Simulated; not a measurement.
```
Ta Si
1.0
     6.19266    0.00000    0.00000
     0.00000    6.19266    0.00000
     0.00000    0.00000    5.08251
Ta Si
8 4
Cartesian
  2.0849 1.0114 2.5413
  5.1813 4.1077 0.0000
  2.0849 5.1813 0.0000
  5.1813 2.0849 2.5413
  1.0114 2.0849 0.0000
  4.1077 5.1813 2.5413
  4.1077 1.0114 0.0000
  1.0114 4.1077 2.5413
  0.0000 0.0000 1.2706
  3.0963 3.0963 3.8119
  0.0000 0.0000 3.8119
  3.0963 3.0963 1.2706
```

Space group I4/mcm; a cell that goes back to a database of computed crystals (as listed there, or changed since), not necessarily the ambient phase.

Theory: DFT PBE, scalar-relativistic, plane waves, PAW.

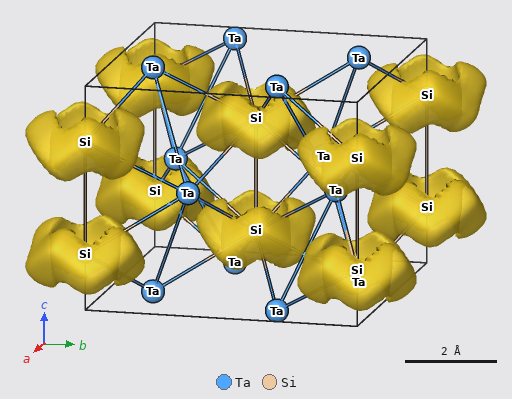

Ta$_{2}$Si. Isosurface of the ELF at 0.65 (yellow), seen slightly off an axis. Core shells and regions of very low density are left out. Sticks mark near contacts.

Where are the electrons localised?

At this value the surface marks out four regions wrapped around Si (the valence shell of each), counted in one cell of 12 atoms. Any copies at cell faces, edges or corners count once. Along the contacts the grid gives the following. Si–Si (2.54 Å): the ELF peaks at about 0.60 between the atoms. Ta–Si (2.64 Å): the ELF peaks at about 0.65 in the valence shell of Si, 0.9 Å from its nucleus, and is about 0.30 at the midpoint.

Does the calculation give a band gap?

It is gapless in this calculation (a metal or semimetal).

A run of the PBE cell relaxation behind this (6 atoms in its input) took 77 s of wall time on 2 threads of Arm Neoverse V1. Launch command: `dft run input.yaml --threads 2 --pin off --max-ram 5120MiB --backend cpu --events-out ev --progress --plain --runs-dir out`. The host was shared with other jobs. The program was a development build.
